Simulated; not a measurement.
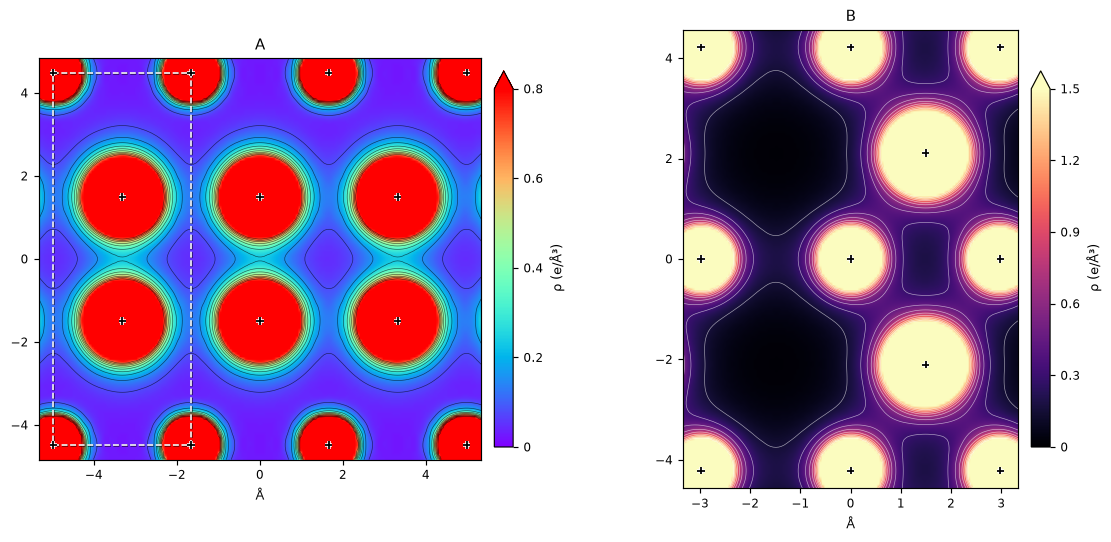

The valence charge density (pseudo) of 2 systems, each on a plane through atoms (crosses mark nuclei in the plane).

All numbers below come from DFT r2SCAN, scalar-relativistic, plane waves, PAW.

System 1: Ga2Pt, the (011) plane of the conventional cell. Space group Fm-3m; computed pressure about −2 GPa in this cell.

```cif
data_structure
_symmetry_space_group_name_H-M 'P 1'
_symmetry_Int_Tables_number 1
_cell_length_a 5.9639
_cell_length_b 5.9639
_cell_length_c 5.9639
_cell_angle_alpha 90.000
_cell_angle_beta 90.000
_cell_angle_gamma 90.000
_cell_volume 212.13
loop_
_atom_site_label
_atom_site_type_symbol
_atom_site_fract_x
_atom_site_fract_y
_atom_site_fract_z
_atom_site_occupancy
Ga1 Ga 0.25000 0.25000 0.25000 1
Ga2 Ga 0.75000 0.75000 0.25000 1
Ga3 Ga 0.75000 0.25000 0.75000 1
Ga4 Ga 0.25000 0.75000 0.75000 1
Ga5 Ga 0.75000 0.25000 0.25000 1
Ga6 Ga 0.25000 0.75000 0.25000 1
Ga7 Ga 0.25000 0.25000 0.75000 1
Ga8 Ga 0.75000 0.75000 0.75000 1
Pt1 Pt 0.00000 0.00000 0.00000 1
Pt2 Pt 0.50000 0.50000 0.00000 1
Pt3 Pt 0.50000 0.00000 0.50000 1
Pt4 Pt 0.00000 0.50000 0.50000 1
```

System 2: NaHg2, the (110) plane of the conventional cell. Space group P6/mmm; changed on purpose from its base cell (volume × 1.06, shape and atoms relaxed); computed without spin polarisation.

Question: Which map belongs to which system?

Answer: Panel A is system 2, NaHg2: the plane holds Na and Hg. Hg–Hg (2.99 Å): the density is about 0.24 e/Å³ at the midpoint. Panel B is system 1, Ga2Pt: the plane holds Ga and Pt. Ga–Pt (2.58 Å): ρ is about 0.43 e/Å³ halfway.

Of two timed runs behind this (inputs of 3 atoms), the shorter took 68 s of wall time and the longer 1.9 min, on one thread of Arm Neoverse V1. Among them: r2SCAN fixed-volume relaxation, 1.9 min. Launch command: `dft run input.yaml --threads 1 --pin off --max-ram 2560MiB --backend cpu --events-out ev --progress --plain --runs-dir out`. The hosts were shared with other jobs. The program was a development build.
